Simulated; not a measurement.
A periodic structure is given below.

```cif
data_structure
_symmetry_space_group_name_H-M 'P 63/m m c'
_symmetry_Int_Tables_number 194
_cell_length_a 2.5750
_cell_length_b 2.5750
_cell_length_c 4.1173
_cell_angle_alpha 90.000
_cell_angle_beta 90.000
_cell_angle_gamma 120.000
_cell_volume 23.64
loop_
_atom_site_label
_atom_site_type_symbol
_atom_site_symmetry_multiplicity
_atom_site_Wyckoff_symbol
_atom_site_fract_x
_atom_site_fract_y
_atom_site_fract_z
_atom_site_occupancy
Cu1 Cu 2 c 0.33333 0.66667 0.25000 1
```

**What would you see if this were drawn?**

The element is copper. The structure has P6_3/mmc (No. 194) symmetry and a primitive hexagonal lattice. The structure is of the kind named hexagonal close-packed (Mg type). The cell holds two atoms. Cu bonds to twelve Cu in an anticuboctahedral arrangement at 2.54 to 2.57 Å. The bonds build a three-dimensional framework.

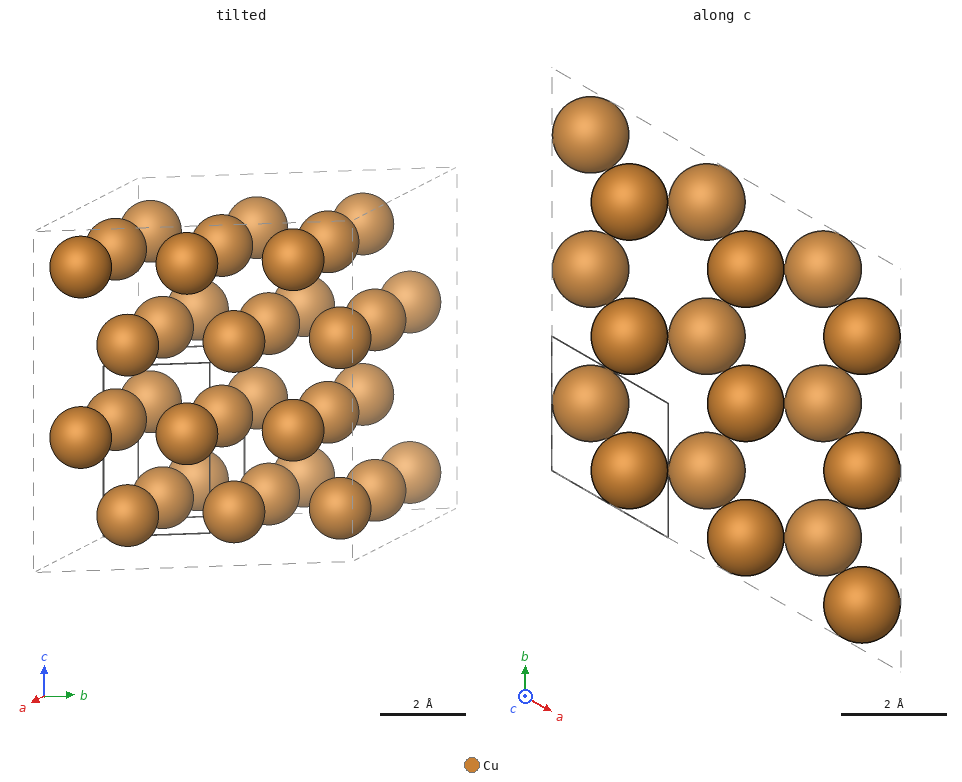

An orthographic spheres-only view of the structure, slightly off an axis and along the c axis. The structure is repeated 3×3×2 times; solid lines mark one conventional unit cell.

Its origin is a structure listed in the Materials Project. The cell was then strained or its atoms displaced on purpose. The program was used for an electronic-structure calculation on it.

Timing: the PBE single point behind this (2 atoms in its input) needed 18 s on one thread (processor not recorded). Launch command: `dft run input.yaml --threads 1 --pin off --max-ram 1331MiB --backend cpu --events-out ev --progress --plain --runs-dir out`. The program was a development build.
